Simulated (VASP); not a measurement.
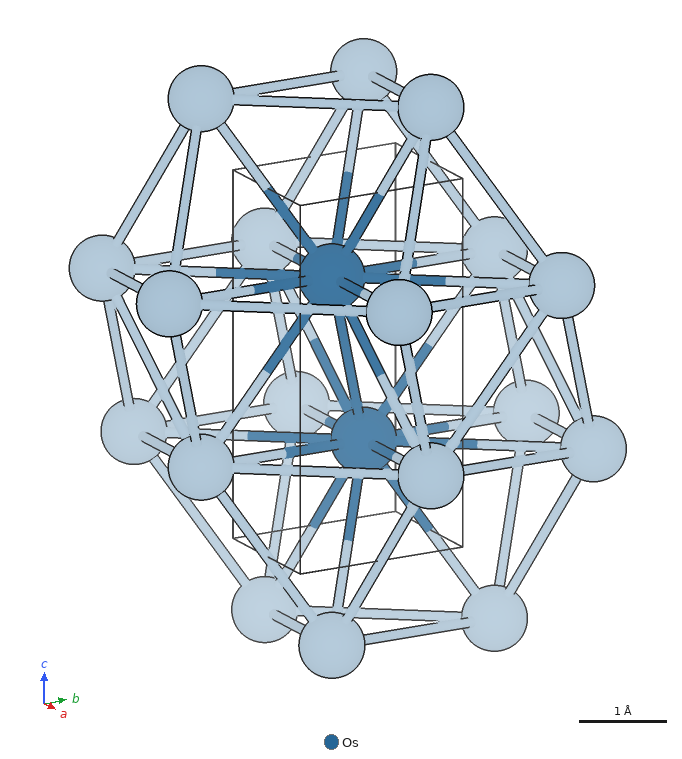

Os, hexagonal close-packed (Mg type), space group P6₃/mmc (No. 194), a = 2.734 Å, b = 2.734 Å, c = 4.320 Å, α = 90.00°, β = 90.00°, γ = 120.00°. Ball-and-stick drawing of the structure, looking slightly off an axis. The outline marks the conventional unit cell. Bonded atoms from the next cells complete the picture, in fainter colours. This one geometry was run with nine functionals. The cell is a structure as deposited in the Crystallography Open Database.

Alike in all runs: VASP 6.6.1; VASP's PAW PBE potentials, release 64 (Os); cutoff 520 eV; k mesh 11 × 11 × 6 on the run's cell of 2 atoms; occupations fermi-dirac, width 0.05 eV; no spin polarisation; no spin-orbit coupling. All runs are metallic.

```tsv
level	pressure (GPa)
SCAN	-9.5
revTPSS	-3.8
r2SCAN	2.1
AM05	-5.7
MS2	?
revPBE	11.6
rSCAN	1.9
TPSS	3.1
PW91	13.3
```

### Fill in the row of MS2.

Pressure -5.4 GPa. That is between AM05 and revTPSS in pressure.

### Order the levels by the equilibrium volume that these pressures point to, smallest first.

SCAN (-9.5 GPa), AM05 (-5.7 GPa), MS2 (-5.4 GPa), revTPSS (-3.8 GPa), rSCAN (1.9 GPa), r2SCAN (2.1 GPa), TPSS (3.1 GPa), revPBE (11.6 GPa), PW91 (13.3 GPa). A higher pressure at one volume points to a larger equilibrium volume, as long as the bulk moduli are alike; rows a few tenths of a GPa apart can't be told apart.

Caveat: rows whose functional differs from that of their potentials carry a shift in pressure and volume, which can reorder them; spin-orbit coupling is left out, which matters for Os, if less for volumes and forces than for levels.

Timing: 9 timed runs behind this (inputs of 2 atoms) took 26 s to 2 min of wall time each (median 89 s), on one MPI rank of various AMD EPYC and Intel Xeon processors. For example: PW91 band structure, 26 s; AM05 band structure, 38 s; rSCAN band structure, 89 s; revTPSS band structure, 1.8 min; SCAN band structure, 1.9 min; r2SCAN band structure, 2 min. Launch command: `mpirun -np 1 vasp_std > vasp.out`. This isn't a like-for-like benchmark. The hosts were shared, so the times are rough.
